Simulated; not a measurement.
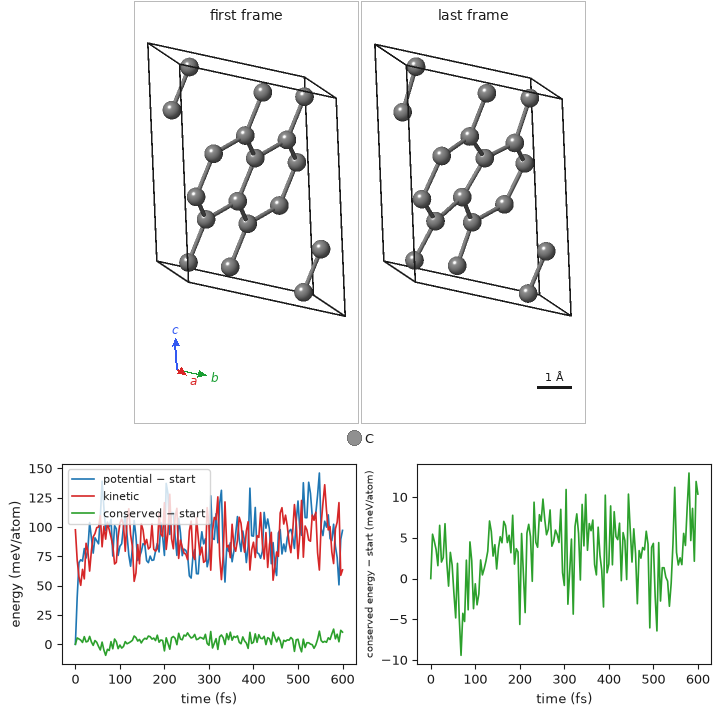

Molecular dynamics of an 18-atom cell of C (set up in R-3m), 600 fs long. Style: ball-and-stick. Shown: the simulation cell, slightly off an axis. Bonds to atoms that aren't drawn are left out.

Computed with DFT PBE+D3(BJ), scalar-relativistic, plane waves, PAW. Set-up: plane-wave cutoff 420 eV; k-point mesh 2 × 2 × 2; Fermi-Dirac smearing 0.0689 eV; volume 1.02 times that of the reference cell; Langevin thermostat and barostat (NPT); set temperature 800 K; time step 4 fs; friction 0.05 per fs; target pressure 0 GPa.

Q: Check the integration.

A: The conserved quantity moves between −9.4 and 13 meV per atom from its start, in jumps that begin near 0 fs. That is too much for reliable dynamics. The time step of 4 fs is long for the fastest vibrations here (lightest element carbon). Over the second half the temperature averages 710 K (spread ±142 K). The potential energy in the second half lies on average 95.1 meV per atom above the first frame. The mean pressure there is 0.1 GPa. The volume ends −1.8 % from the start.

The run took 93 s on 4 threads of Intel(R) Xeon(R) 6975P-C (Granite Rapids) (shared host), peak memory 0.51 GiB.
